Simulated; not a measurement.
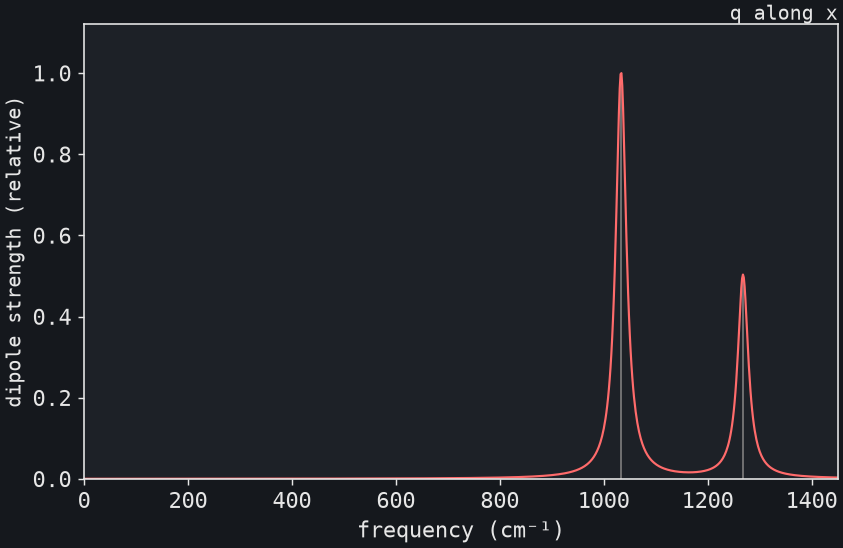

Computed with an electronic-structure code: optical phonons of an insulator on the approach to the zone centre along x, y and z with the field of polar modes, imaginary frequencies are negative; plane waves with PAW datasets. Level: PBE, no spin polarisation.

wave cutoff 420 eV; k mesh 12×12×12; occupations fixed; pressure 2 GPa.

The given structure:
```cif
data_structure
_symmetry_space_group_name_H-M 'P 1'
_symmetry_Int_Tables_number 1
_cell_length_a 2.5585
_cell_length_b 2.5585
_cell_length_c 2.5585
_cell_angle_alpha 60.000
_cell_angle_beta 60.000
_cell_angle_gamma 60.000
_cell_volume 11.84
loop_
_atom_site_label
_atom_site_type_symbol
_atom_site_fract_x
_atom_site_fract_y
_atom_site_fract_z
_atom_site_occupancy
B1 B 0.00000 0.00000 0.00000 1
N1 N 0.75000 0.75000 0.75000 1
```

Polar optical modes, transverse and longitudinal, approaching the zone centre along x for BN, space group F-43m (No. 216). Lines are broadened by Lorentzians of 25 cm⁻¹ full width; the spectrum is scaled to its strongest line.

The transverse (TO, twofold) lines lie at 1033.3 and the longitudinal (LO) ones at 1268.0 cm⁻¹, the same along x, y and z by the cubic symmetry.

A run of the PBE phonon calculation behind this took 26 s (wall time) on one thread of Intel Xeon at 2.5 GHz (Skylake/Cascade Lake), with a peak memory of 0.41 GiB. Command: `dft run input.yaml --threads 1 --pin off --max-ram 3072MiB --backend cpu --events-out ev --progress --plain --runs-dir out`. The host was shared, so the time is rough. The program was a development build.
